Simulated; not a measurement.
Run report: NiSi (charge +10), geometry relaxation (part 2 of 2)

The same run, continued: NiSi (P2₁3, 8 atoms in the cell, total charge +10); DFT, r2SCAN, plane waves, PAW, no spin polarisation; cutoff 500 eV, 8×8×8 k-mesh, Gaussian smearing of 0.1 eV. The structure derives from an entry of the Crystallography Open Database. Some settings of this run were made unusual or wrong on purpose.

Geometry of the input (Å; fractional positions):
```
4.4197  0.0000  0.0000
0.0000  4.4197  0.0000
0.0000  0.0000  4.4197
Si 0.8469  0.8469  0.8469
Si 0.6531  0.1531  0.3469
Si 0.3469  0.6531  0.1531
Si 0.1531  0.3469  0.6531
Ni 0.1487  0.1487  0.1487
Ni 0.3513  0.8513  0.6487
Ni 0.6487  0.3513  0.8513
Ni 0.8513  0.6487  0.3513
```

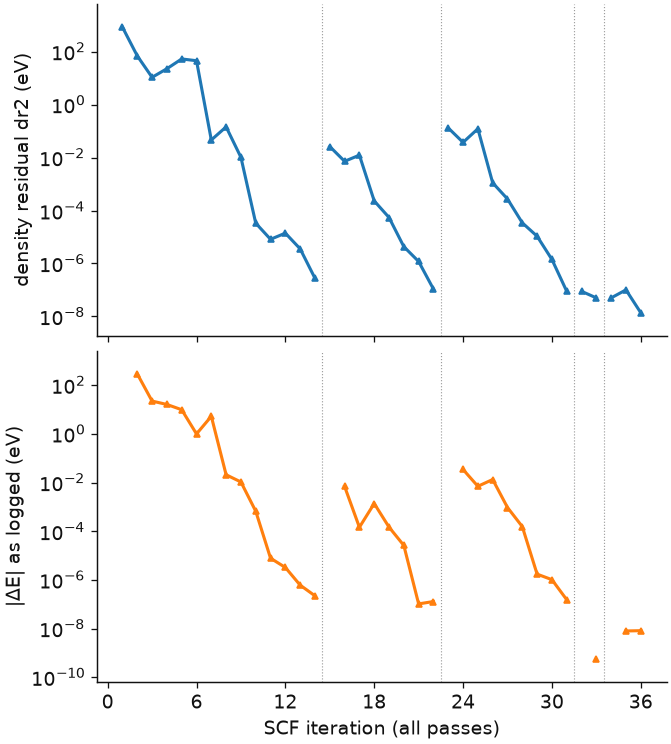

**Figure 1.** Convergence of the self-consistent field: density residual dr2 and size of the energy change against the SCF iteration. Dotted lines part the SCF passes that the log prints in full.

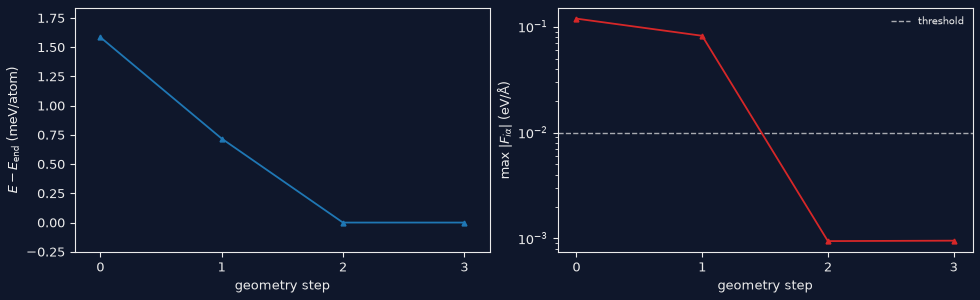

**Figure 2.** Progress of the relaxation, step by step (the first geometry is step 0 here and step 1 in the log).

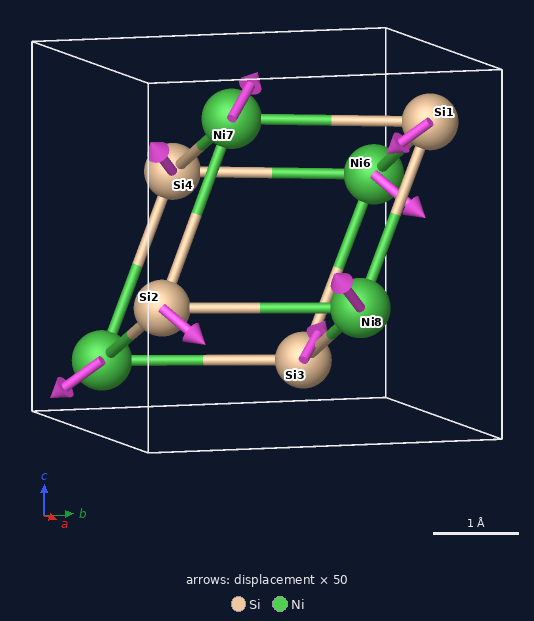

**Figure 3.** The starting structure with the displacements as pink arrows, magnified 50 times (ball-and-stick view of the cell of the calculation, seen slightly off an axis). The largest moves, 0.017 Å, are those of Ni5, Ni6, Ni7 and Ni8. By element the largest moves are Ni 0.017 Å, Si 0.014 Å. The cell doesn't change. Distances before and after: Si1–Ni6 2.395 → 2.413 Å. The space group stays P2_13 (No. 198). Over 3 geometry steps the energy falls by 1.6 meV per atom. Largest force component: 0.12 eV/Å at the start, 0.00095 eV/Å at the end. (Atoms are counted from 1 in the order of the input.)

```
SCF converged after 3 iterations
Free energy (F): -26094.310220 eV
Harris-Foulkes:  -26094.310220 eV  (|F-HF|=2.07e-9)
Internal energy: -26094.271660 eV  (E = F + TS)
E sigma→0 (E₀):  -26094.290940 eV
Entropy (-TS):   -0.038560 eV (-4.820 meV/atom)
Fermi energy:    13.774246 eV
--- Per-component energies (eV) ---
  E_band       = -1442.259125
  E_kinetic    = 1141.761649
  E_local      = -16881.456645  (includes V_loc(G=0)·N_el)
  E_nonlocal   = 2510.814838
  E_hartree    = 7203.525325
  E_xc         = -427.954412
  E_vxc        = -535.404288  (∫ρ·V_xc dr)
  E_paw        = -8575.008345  (= ΣΔE_a)
  E_vpaw       = -2120.283531  (= ΣTr[D̂ρ^β])
  E_aug_tail   = 0.000971  (compensation charges beyond the density's cutoff)
  E_vtau       = 35.249798  (kinetic-family band-sum trace: ∫τ·v_τ [+ j·A + Jᵃ·Aᵃ] dr)
  E_ewald      = -11064.449036
  E_core_change = -1.506006  (= ΣΔE_core)
  E_smearing   = -0.038560  (= −TS)
  E_closure    = 0.000000  (closes the sum)
  E_deformation_potential = 255.449998  (in the stress; not in F)
  Σ components = -26094.310220   (vs F -26094.310220, Δ=0.00e0)
--- Forces (eV/Å), atoms counted from 1 ---
  atom   1  Si     0.00064059     0.00064059     0.00064059
  atom   2  Si    -0.00064059    -0.00064059     0.00064059
  atom   3  Si     0.00064059    -0.00064059    -0.00064059
  atom   4  Si    -0.00064059     0.00064059    -0.00064059
  atom   5  Ni     0.00096174     0.00096174     0.00096174
  atom   6  Ni    -0.00096174    -0.00096174     0.00096174
  atom   7  Ni     0.00096174    -0.00096174    -0.00096174
  atom   8  Ni    -0.00096174     0.00096174    -0.00096174
  max |Σ_I F_I| component: 1.36e-16 eV/Å
--- Stress (GPa, compression-positive) ---
      124.099287      -0.000000       0.000000
       -0.000000     124.099287       0.000000
        0.000000       0.000000     124.099287
  P = ⅓ Tr σ = 124.0993 GPa (1240.993 kbar)
--- Band table (eV; the first three rows and the last of 45) ---
  k-point 0: bands = ["-92.7398", "-92.7338", "-92.7338", "-92.7338", "-51.5752", "-51.5752", "-51.5752", "-51.5535", "-51.4086", "-51.4086", "-51.4086", "-51.3888", "-51.3888", "-51.3810", "-51.3810", "-51.3810", "3.5823", "9.1114", "9.1114", "9.1114", "11.2924", "11.2924", "11.2924", "11.9177", "11.9177", "11.9177", "12.0926", "12.4411", "12.4411", "12.6030", "12.6030", "12.6030", "13.0807", "13.0807", "13.0807", "13.5727", "13.5727", "14.0497", "14.0497", "14.0497", "14.8251", "14.8251", "14.8251", "19.4102", "19.4102", "19.4102", "19.5567"]
  k-point 1: bands = ["-92.7396", "-92.7345", "-92.7337", "-92.7333", "-51.5770", "-51.5754", "-51.5725", "-51.5541", "-51.4119", "-51.4094", "-51.4045", "-51.3886", "-51.3879", "-51.3821", "-51.3816", "-51.3803", "3.7050", "8.4222", "9.1697", "9.5574", "11.0242", "11.3161", "11.5141", "11.6626", "11.8311", "12.1658", "12.2104", "12.4126", "12.4391", "12.5090", "12.6309", "12.6505", "13.0405", "13.0791", "13.1644", "13.5474", "13.5592", "13.6830", "14.0285", "14.1150", "14.8223", "14.8241", "15.6792", "18.3572", "18.5496", "18.8083", "19.2269"]
  k-point 2: bands = ["-92.7391", "-92.7353", "-92.7336", "-92.7331", "-51.5780", "-51.5761", "-51.5693", "-51.5559", "-51.4140", "-51.4113", "-51.3999", "-51.3882", "-51.3859", "-51.3834", "-51.3833", "-51.3801", "4.0695", "7.4704", "9.3353", "9.8835", "10.7909", "11.3073", "11.5230", "11.7118", "11.7474", "12.2410", "12.3709", "12.4202", "12.4639", "12.4661", "12.6064", "12.7363", "13.0059", "13.0704", "13.2945", "13.4437", "13.4951", "13.5944", "13.9840", "14.0284", "14.8311", "14.8598", "16.7365", "17.6060", "17.6891", "17.8655", "18.7402"]
  k-point 44: bands = ["-92.7353", "-92.7353", "-92.7353", "-92.7353", "-51.5701", "-51.5701", "-51.5701", "-51.5701", "-51.4067", "-51.4067", "-51.4067", "-51.4067", "-51.3797", "-51.3797", "-51.3797", "-51.3797", "8.0134", "8.0134", "8.0134", "8.0134", "10.3352", "10.3352", "10.3352", "10.3352", "12.1482", "12.1482", "12.1482", "12.1482", "12.3707", "12.3707", "12.3707", "12.3707", "13.2867", "13.2867", "13.2867", "13.2867", "13.2896", "13.2896", "13.2896", "13.2896", "14.3877", "14.3877", "14.3877", "14.3877", "23.6077", "23.6077", "23.6077"]
--- Relaxed structure (4 steps of the walk, 4 accepted, 0 SCFs on fresh bases) ---
  F+E_penalty+E_count = -26094.31022011 eV   max|allowed force component| = 9.529e-4 eV/Å
  atoms:
    - { symbol: Si, position: [0.845067492757076, 0.845067492757076, 0.845067492757076] }
    - { symbol: Si, position: [0.6549325072429238, 0.1549325072429237, 0.34506749275707627] }
    - { symbol: Si, position: [0.34506749275707627, 0.6549325072429238, 0.1549325072429237] }
    - { symbol: Si, position: [0.1549325072429237, 0.34506749275707627, 0.6549325072429238] }
    - { symbol: Ni, position: [0.1465207509555751, 0.1465207509555751, 0.1465207509555751] }
    - { symbol: Ni, position: [0.35347924904442485, 0.8534792490444248, 0.646520750955575] }
    - { symbol: Ni, position: [0.646520750955575, 0.35347924904442485, 0.8534792490444248] }
    - { symbol: Ni, position: [0.8534792490444248, 0.646520750955575, 0.35347924904442485] }
```

Trajectory as extended XYZ (Å, eV, eV/Å), 4 frames, from step=1 to step=4:
```
8
Lattice="4.4197 0.0000 0.0000 0.0000 4.4197 0.0000 0.0000 0.0000 4.4197" Properties=species:S:1:pos:R:3:forces:R:3 step=1 energy=-26094.29753
Si    3.7431    3.7431    3.7431   -0.1175  -0.1175  -0.1175
Si    2.8864    0.6766    1.5333    0.1175   0.1175  -0.1175
Si    1.5333    2.8864    0.6766   -0.1175   0.1175   0.1175
Si    0.6766    1.5333    2.8864    0.1175  -0.1175   0.1175
Ni    0.6573    0.6573    0.6573   -0.1192  -0.1192  -0.1192
Ni    1.5525    3.7624    2.8672    0.1192   0.1192  -0.1192
Ni    2.8672    1.5525    3.7624   -0.1192   0.1192   0.1192
Ni    3.7624    2.8672    1.5525    0.1192  -0.1192   0.1192
8
Lattice="4.4197 0.0000 0.0000 0.0000 4.4197 0.0000 0.0000 0.0000 4.4197" Properties=species:S:1:pos:R:3:forces:R:3 step=2 energy=-26094.30447
Si    3.7403    3.7403    3.7403   -0.0773  -0.0773  -0.0773
Si    2.8892    0.6794    1.5305    0.0773   0.0773  -0.0773
Si    1.5305    2.8892    0.6794   -0.0773   0.0773   0.0773
Si    0.6794    1.5305    2.8892    0.0773  -0.0773   0.0773
Ni    0.6543    0.6543    0.6543   -0.0821  -0.0821  -0.0821
Ni    1.5555    3.7654    2.8642    0.0821   0.0821  -0.0821
Ni    2.8642    1.5555    3.7654   -0.0821   0.0821   0.0821
Ni    3.7654    2.8642    1.5555    0.0821  -0.0821   0.0821
8
Lattice="4.4197 0.0000 0.0000 0.0000 4.4197 0.0000 0.0000 0.0000 4.4197" Properties=species:S:1:pos:R:3:forces:R:3 step=3 energy=-26094.31022
Si    3.7350    3.7350    3.7350    0.0006   0.0006   0.0006
Si    2.8946    0.6848    1.5251   -0.0006  -0.0006   0.0006
Si    1.5251    2.8946    0.6848    0.0006  -0.0006  -0.0006
Si    0.6848    1.5251    2.8946   -0.0006   0.0006  -0.0006
Ni    0.6476    0.6476    0.6476    0.0009   0.0009   0.0009
Ni    1.5623    3.7721    2.8574   -0.0009  -0.0009   0.0009
Ni    2.8574    1.5623    3.7721    0.0009  -0.0009  -0.0009
Ni    3.7721    2.8574    1.5623   -0.0009   0.0009  -0.0009
8
Lattice="4.4197 0.0000 0.0000 0.0000 4.4197 0.0000 0.0000 0.0000 4.4197" Properties=species:S:1:pos:R:3:forces:R:3 step=4 energy=-26094.31022
Si    3.7350    3.7350    3.7350    0.0006   0.0006   0.0006
Si    2.8946    0.6848    1.5251   -0.0006  -0.0006   0.0006
Si    1.5251    2.8946    0.6848    0.0006  -0.0006  -0.0006
Si    0.6848    1.5251    2.8946   -0.0006   0.0006  -0.0006
Ni    0.6476    0.6476    0.6476    0.0010   0.0010   0.0010
Ni    1.5623    3.7721    2.8574   -0.0010  -0.0010   0.0010
Ni    2.8574    1.5623    3.7721    0.0010  -0.0010  -0.0010
Ni    3.7721    2.8574    1.5623   -0.0010   0.0010  -0.0010
```

Outcome:

| quantity | value |
| --- | --- |
| outcome | converged |
| space group (tolerance 0.01 Å) | P2₁3 (198) |
| electrons treated | 78 |
| free energy | −26094.3102 eV |
| Fermi energy | 13.774 eV |
| gap on the k-point mesh | none (metallic) |
| pressure | 124.10 GPa |
| final volume | 86.33 Å³ |
| largest force (length of the vector) at the end | 0.002 eV/Å |
| final cell | a = 4.420 Å, b = 4.420 Å, c = 4.420 Å, α = 90.00°, β = 90.00°, γ = 90.00° |
| wall time | 2.2 min (CPU time 4.4 min) |
| peak memory | 0.6 GiB |

Diagnosis:

A setting was made wrong on purpose: a charge that the system can't hold (`total_charge`). So large a charge makes the cell unphysical, and its energy depends on the uniform background. The run converged all the same; its numbers are those of the faulty input and shouldn't be used. Warnings of the run: the SCF threshold is looser than advised for the printed stress.

Hardware used: 2 threads of Arm Neoverse V2. The host was shared, and the program was a development build.
